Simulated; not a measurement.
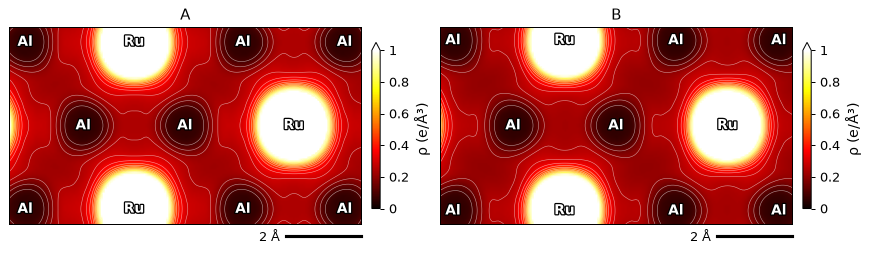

Al₂Ru. The valence pseudo-density of two cells that differ in size, on the (110) plane of each (indices in the axes of the calculation cell), at one length scale and on one colour scale; one has 13.7 and the other 14.6 Å³ an atom.

All numbers below come from DFT r2SCAN, scalar-relativistic, plane waves, PAW.

In a PAW calculation such maps are meaningful between the atoms, not at the nuclei.

The larger cell:

```
Al Ru
1.0
     3.18426    0.00000    0.00000
     0.00000    3.18426    0.00000
     0.00000    0.00000    8.61388
Al Ru
4 2
Cartesian
  1.5921 1.5921 1.3600
  0.0000 0.0000 2.9470
  0.0000 0.0000 5.6669
  1.5921 1.5921 7.2539
  0.0000 0.0000 0.0000
  1.5921 1.5921 4.3069
```

The smaller cell: a = 3.122 Å, b = 3.122 Å, c = 8.445 Å, α = 90.00°, β = 90.00°, γ = 90.00°.

**Which panel shows the smaller cell, and what does the compression change?**

Panel A is the smaller cell, by 6 % in volume. From the larger cell to the smaller, the shortest Al–Ru contact goes from 2.63 to 2.58 Å, and the density at its midpoint from 0.35 to 0.37 e/Å³; Al–Al goes from 2.72 to 2.69 Å; the pressure goes from −10 to 0.0 GPa.

Wall times with 6 atoms in the input: r2SCAN single point, 28 s; r2SCAN relaxation, 76 s. They ran on one thread of Intel Xeon Platinum 8375C (Ice Lake). The times give a sense of scale, and aren't a controlled comparison. The hosts were shared with other jobs. The program was a development build.
